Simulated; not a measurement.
# Na2S (Fm-3m): convergence with wavefunction cutoff

Aim: find how far wavefunction cutoff must go before the results for Na2S settle, at PBE. This setting moves, with any that are tied to it; all else stays.

Program: an electronic-structure code. These are calculated values, not measurements. Logs are shortened: lines on timing, memory, paths and dates and some standing lists are left out, and cuts for length are marked.

## 1. Starting point

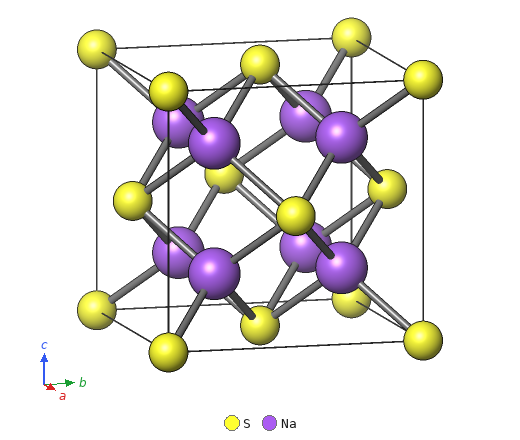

The structure, seen slightly off an axis (sulfur yellow, sodium purple).

## 2. With wavefunction cutoff 400 eV

The input, input.yaml:

```yaml
crystal:
  lattice:
    - [0.0, 3.2735, 3.2735]
    - [3.2735, 0.0, 3.2735]
    - [3.2735, 3.2735, 0.0]
  atoms:
    - { symbol: S, position: [0.0, 0.0, 0.0] }
    - { symbol: Na, position: [0.75, 0.75, 0.75] }
    - { symbol: Na, position: [0.25, 0.25, 0.25] }
hamiltonian:
  xc: pbe
  pseudopotentials: { kind: nc, accuracy: standard }
kpoints:
  mp_grid: { grid: [6, 6, 6] }
scf:
  occupations: { method: fermi_dirac, width: 0.05 }
output:
  forces: true
  stress: true
  eigenvalues: true
basis:
  ecutwfc: "400 eV"
```

Potentials or basis: PseudoDojo standard (PBE files).

The run is started by

```console
$ dft run input.yaml --threads 2 --pin off --max-ram 5632MiB --backend cpu --events-out ev --progress --plain --runs-dir out
```

Output:

```text
Warning: basis.ecutwfc = 400 eV is below the records' recommended 1197.300995 eV, and the density's cutoff is lower with it unless basis.ecutrho_ratio is high enough to keep the records' density cutoff: compare with a run at a higher cutoff
Warning: RAYON_NUM_THREADS=2 ignored (pool sized by the plan → 2); use --threads N
Engine: dft, aarch64-unknown-linux-gnu
Pseudopotentials: kind: nc
Pseudopotential: S, nc, valence charge 6, recommended cutoff 770 eV (normal), S.nc.paw (PseudoDojo's, or run here from an input of PseudoDojo's; its table is named by hamiltonian.pseudopotentials.accuracy)
Pseudopotential: Na, nc, valence charge 9, recommended cutoff 1197.300995 eV (normal), Na.nc.paw (PseudoDojo's, or run here from an input of PseudoDojo's; its table is named by hamiltonian.pseudopotentials.accuracy)
Functional definition: PBE
  parameter kappa = 0.804
  parameter beta = 0.06672455060314922
  exchange = pbe_x(kappa = kappa, mu = beta*pi^2/3)
  correlation = pbe_c(beta = beta)
Crystal: 3 atoms, lattice volume = 70.156 Å³
Basis set: ecut = 400 eV, 1243 PW (Γ), exchange–correlation on 64×64×64 points (8 copies of the dense FFT grid, shifted against one another)
Bands: 16, of which v1, the nominal top of the filled ones, is band 12 counted from 1 (11 counted from 0)
Symmetry: 48 space group operations
Space group: Fm-3m (ITA 225), of the structure as read, at distance tolerance 4.1e-5 Å
k-points: 16 of 216
Non-local potential: S, projectors of the file, l = 0: 2, l = 1: 2, l = 2: 2
Non-local potential: Na, projectors of the file, l = 0: 2, l = 1: 2
Initial density: superposition of atomic densities (chi_scale 0.1, normalization cell, long waves kept (reshape's long-wave potential 0.00 eV rms))
Initial wavefunctions: pseudopotential atomic-orbital guess
Functional: x = pbe(κ = 0.804, μ = 0.2195149727645171), c = pbe(β = 0.06672455060314922)
SCF iter   1: F=—  HF=-2717.870726 eV  |F-HF|=—  |Δ(HF+E_count)|=         —  Δρ=3.17e-1  dr2=1.32e1  ethr=3.10e-3  ⟨swp⟩=6.1  Hψ=1531  notcnv=0
preconditioner: auto → none  [insulator: Δε(μ)=2.104 eV  Ē_g=18.635 eV  σ=0.050 eV  W_gap=1.00  n_scr=14 (ndim 8)  ℏωp=19.8 eV  f_vac=0.018  D(μ)=0.00/eV (n_scr^D=0)  ε∞_Penn≈2.1]
SCF iter   2: F=—  HF=-2713.064290 eV  |F-HF|=—  |Δ(HF+E_count)|=    4.81e0  Δρ=1.22e-1  dr2=1.39e0  ethr=3.10e-3  ⟨swp⟩=3.0  Hψ=690  notcnv=0
SCF iter   3: F=—  HF=-2713.046646 eV  |F-HF|=—  |Δ(HF+E_count)|=   1.76e-2  Δρ=2.34e-2  dr2=5.54e-2  ethr=3.10e-3  ⟨swp⟩=2.0  Hψ=512  notcnv=0
SCF iter   4: F=—  HF=-2713.084103 eV  |F-HF|=—  |Δ(HF+E_count)|=   3.75e-2  Δρ=4.00e-3  dr2=1.39e-2  ethr=2.31e-4  ⟨swp⟩=2.5  Hψ=395  notcnv=0
SCF iter   5: F=—  HF=-2713.080780 eV  |F-HF|=—  |Δ(HF+E_count)|=   3.32e-3  Δρ=5.84e-4  dr2=3.75e-5  ethr=5.78e-5  ⟨swp⟩=2.0  Hψ=352  notcnv=0
SCF iter   6: F=—  HF=-2713.080125 eV  |F-HF|=—  |Δ(HF+E_count)|=   6.55e-4  Δρ=7.38e-5  dr2=2.05e-6  ethr=1.56e-7  ⟨swp⟩=2.0  Hψ=416  notcnv=0
SCF iter   7: F=-2713.080127 eV  HF=-2713.080127 eV  |F-HF|=4.54e-8  |Δ(HF+E_count)|=   1.61e-6  Δρ=8.15e-6  dr2=3.71e-8  ethr=4.17e-10  ⟨swp⟩=5.1  Hψ=1374  notcnv=0
SCF 1 converged in 7 iterations: F = -2713.080127 eV  dr2 = 3.71e-8
SCF converged after 7 iterations
Free energy (F): -2713.080127 eV
Harris-Foulkes:  -2713.080127 eV  (|F-HF|=4.54e-8)
Internal energy: -2713.080127 eV  (E = F + TS)
E sigma→0 (E₀):  -2713.080127 eV
Fermi energy:    3.277710 eV
--- Per-component energies (eV) ---
  E_band       = -474.590818
  E_kinetic    = 1422.458058
  E_local      = -2686.065042  (includes V_loc(G=0)·N_el)
  E_nonlocal   = -583.662049
  E_hartree    = 958.961994
  E_xc         = -441.820329
  E_vxc        = -545.251628  (∫ρ·V_xc dr)
  E_ewald      = -1382.952759
  E_smearing   = -0.000000  (= −TS)
  E_closure    = -0.000000  (closes the sum)
  Σ components = -2713.080127   (vs F -2713.080127, Δ=0.00e0)
--- Forces (eV/Å), atoms counted from 1 ---
  atom   1  S     -0.00000000     0.00000000    -0.00000000
  atom   2  Na    -0.00000000    -0.00000000    -0.00000000
  atom   3  Na     0.00000000    -0.00000000    -0.00000000
  max |Σ_I F_I| component: 2.08e-17 eV/Å
--- Stress (GPa, compression-positive) ---
        0.330014       0.000000       0.000000
       -0.000000       0.330014      -0.000000
       -0.000000      -0.000000       0.330014
  P = ⅓ Tr σ = 0.3300 GPa (3.300 kbar)
--- Band table (eV; the first three rows and the last of 16) ---
  k-point 0: bands = ["-56.6207", "-56.6145", "-19.9143", "-19.9143", "-19.9143", "-19.6422", "-19.6422", "-19.6422", "-8.0524", "2.1284", "2.1284", "2.1284", "4.2587", "10.3232", "10.3232", "10.3232"]
  k-point 1: bands = ["-56.6371", "-56.6284", "-20.4105", "-20.2581", "-20.2288", "-20.2288", "-19.8667", "-19.8667", "-7.9891", "1.4824", "2.1003", "2.1003", "5.1065", "9.5422", "10.2982", "10.2982"]
  k-point 2: bands = ["-56.6363", "-56.6234", "-20.2288", "-20.2288", "-20.1759", "-19.9925", "-19.9925", "-19.8329", "-7.8471", "0.7152", "2.0489", "2.0489", "6.2078", "8.7666", "9.7455", "9.7455"]
  k-point 15: bands = ["-56.6295", "-56.6267", "-20.1134", "-20.1062", "-20.1040", "-20.0194", "-19.9618", "-19.8806", "-7.6795", "0.7556", "1.3692", "1.6643", "6.7220", "8.2768", "9.5333", "10.2267"]
```

It took 0.59 s on 2 threads of Arm Neoverse V1, shared host; peak memory 0.25 GiB.

Results:

* Free energy: -2713.0801 eV
* Pressure: 0.3 GPa
* Band gap on the k mesh: 2.13 eV, direct

## 3. With wavefunction cutoff 500 eV

input.yaml: that of step 2 with these lines changed.

```diff
@@ -21,2 +21,2 @@
 basis:
-  ecutwfc: "400 eV"
+  ecutwfc: "500 eV"
```

Potentials or basis: PseudoDojo standard (PBE files).

The run is started by

```console
$ dft run input.yaml --threads 2 --pin off --max-ram 5632MiB --backend cpu --events-out ev --progress --plain --runs-dir out
```

It took 0.74 s on 2 threads of Arm Neoverse V1, shared host; peak memory 0.27 GiB.

What came out:

```yaml
Free_energy: -2757.5732 eV
Pressure: 0.5 GPa
Band_gap_on_the_k_mesh: 2.30 eV, direct
```

## 4. With wavefunction cutoff 600 eV

input.yaml: that of step 3 with these lines changed.

```diff
@@ -21,2 +21,2 @@
 basis:
-  ecutwfc: "500 eV"
+  ecutwfc: "600 eV"
```

The run is started by

```console
$ dft run input.yaml --threads 2 --pin off --max-ram 5632MiB --backend cpu --events-out ev --progress --plain --runs-dir out
```

Wall time 0.84 s (2 threads of Arm Neoverse V1, shared host); peak memory 0.29 GiB.

What came out:

```yaml
Free_energy: -2778.3349 eV
Pressure: 0.2 GPa
Band_gap_on_the_k_mesh: 2.39 eV, direct
```

## 5. With wavefunction cutoff 700 eV

input.yaml: that of step 4 with these lines changed.

```diff
@@ -21,2 +21,2 @@
 basis:
-  ecutwfc: "600 eV"
+  ecutwfc: "700 eV"
```

The run is started by

```console
$ dft run input.yaml --threads 2 --pin off --max-ram 5632MiB --backend cpu --events-out ev --progress --plain --runs-dir out
```

Run time: 1 s. Hardware: 2 threads of Arm Neoverse V1, shared host; peak memory 0.3 GiB.

What came out:

```yaml
Free_energy: -2786.7173 eV
Pressure: 0.3 GPa
Band_gap_on_the_k_mesh: 2.44 eV, direct
```

## 6. With wavefunction cutoff 850 eV

input.yaml: that of step 5 with these lines changed.

```diff
@@ -21,2 +21,2 @@
 basis:
-  ecutwfc: "700 eV"
+  ecutwfc: "850 eV"
```

Potentials or basis: PseudoDojo standard (PBE files).

The run is started by

```console
$ dft run input.yaml --threads 2 --pin off --max-ram 5632MiB --backend cpu --events-out ev --progress --plain --runs-dir out
```

It took 1.2 s on 2 threads of Arm Neoverse V1, shared host; peak memory 0.34 GiB.

It converged, with:

```
Free energy            : -2790.1090 eV
Pressure               : 0.3 GPa
Band gap on the k mesh : 2.47 eV, direct
```

## 7. With wavefunction cutoff 1000 eV

input.yaml: that of step 6 with these lines changed.

```diff
@@ -21,2 +21,2 @@
 basis:
-  ecutwfc: "850 eV"
+  ecutwfc: "1000 eV"
```

The run is started by

```console
$ dft run input.yaml --threads 2 --pin off --max-ram 5632MiB --backend cpu --events-out ev --progress --plain --runs-dir out
```

It took 1.4 s on 2 threads of Arm Neoverse V1, shared host; peak memory 0.37 GiB.

The run converged. Its results:

```
Free energy            : -2790.5286 eV
Pressure               : 0.3 GPa
Band gap on the k mesh : 2.47 eV, direct
```

## 8. With wavefunction cutoff 1200 eV

input.yaml: that of step 7 with these lines changed.

```diff
@@ -21,2 +21,2 @@
 basis:
-  ecutwfc: "1000 eV"
+  ecutwfc: "1200 eV"
```

The run is started by

```console
$ dft run input.yaml --threads 2 --pin off --max-ram 5632MiB --backend cpu --events-out ev --progress --plain --runs-dir out
```

It took 2.1 s on 2 threads of Arm Neoverse V1, shared host; peak memory 0.43 GiB.

Results (log left out):

```
Free energy            : -2790.5504 eV
Pressure               : 0.3 GPa
Band gap on the k mesh : 2.48 eV, direct
```

## 9. With wavefunction cutoff 1400 eV

input.yaml: that of step 8 with these lines changed.

```diff
@@ -21,2 +21,2 @@
 basis:
-  ecutwfc: "1200 eV"
+  ecutwfc: "1400 eV"
```

Potentials or basis: PseudoDojo standard (PBE files).

The run is started by

```console
$ dft run input.yaml --threads 2 --pin off --max-ram 5632MiB --backend cpu --events-out ev --progress --plain --runs-dir out
```

It took 2.3 s on 2 threads of Arm Neoverse V1, shared host; peak memory 0.49 GiB.

The run converged. Its results:

| Item | Value |
| --- | --- |
| Free energy | -2790.5510 eV |
| Pressure | 0.3 GPa |
| Band gap on the k mesh | 2.48 eV, direct |

## 10. With wavefunction cutoff 1700 eV

input.yaml: that of step 9 with these lines changed.

```diff
@@ -21,2 +21,2 @@
 basis:
-  ecutwfc: "1400 eV"
+  ecutwfc: "1700 eV"
```

The run is started by

```console
$ dft run input.yaml --threads 2 --pin off --max-ram 5632MiB --backend cpu --events-out ev --progress --plain --runs-dir out
```

It took 3.6 s on 2 threads of Arm Neoverse V1, shared host; peak memory 0.56 GiB.

Results (log left out):

- Free energy: -2790.5514 eV
- Pressure: 0.3 GPa
- Band gap on the k mesh: 2.47 eV, direct

## 11. Summary

| wavefunction cutoff | energy less the tightest run, at zero smearing (meV/atom) | pressure (GPa) | gap on the mesh (eV) | SCF cycles | CPU time (s) | peak memory (GiB) |
| --- | --- | --- | --- | --- | --- | --- |
| 400 eV | 25823.77 | 0.33 | 2.130 | 7 | 1.1 | 0.25 |
| 500 eV | 10992.75 | 0.49 | 2.297 | 7 | 1.4 | 0.27 |
| 600 eV | 4072.18 | 0.22 | 2.388 | 7 | 1.6 | 0.29 |
| 700 eV | 1278.04 | 0.25 | 2.442 | 7 | 1.9 | 0.3 |
| 850 eV | 147.48 | 0.29 | 2.472 | 7 | 2.2 | 0.34 |
| 1000 eV | 7.62 | 0.31 | 2.475 | 7 | 2.6 | 0.37 |
| 1200 eV | 0.35 | 0.31 | 2.475 | 7 | 4 | 0.43 |
| 1400 eV | 0.14 | 0.31 | 2.475 | 7 | 4.5 | 0.49 |
| 1700 eV | 0.00 | 0.31 | 2.475 | 7 | 7 | 0.56 |

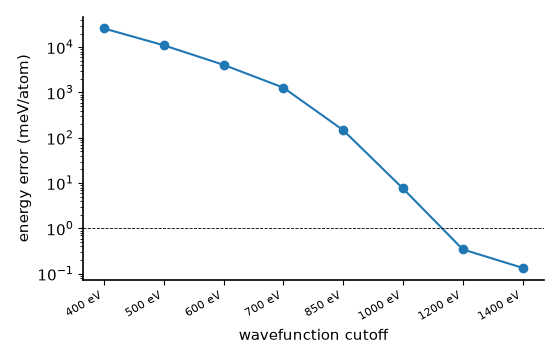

Size of the energy error against the tightest run, which is left out; errors under 0.01 meV/atom are drawn at 0.01, and the dashed line marks 1 meV/atom.

Against the tightest run, the energy stays within 1 meV/atom from 1200 eV on; the pressure stays within 0.1 GPa from 600 eV on; the gap on the mesh stays within 0.01 eV from 850 eV on. The tightest run that finished is the yardstick and may itself not be fully converged.
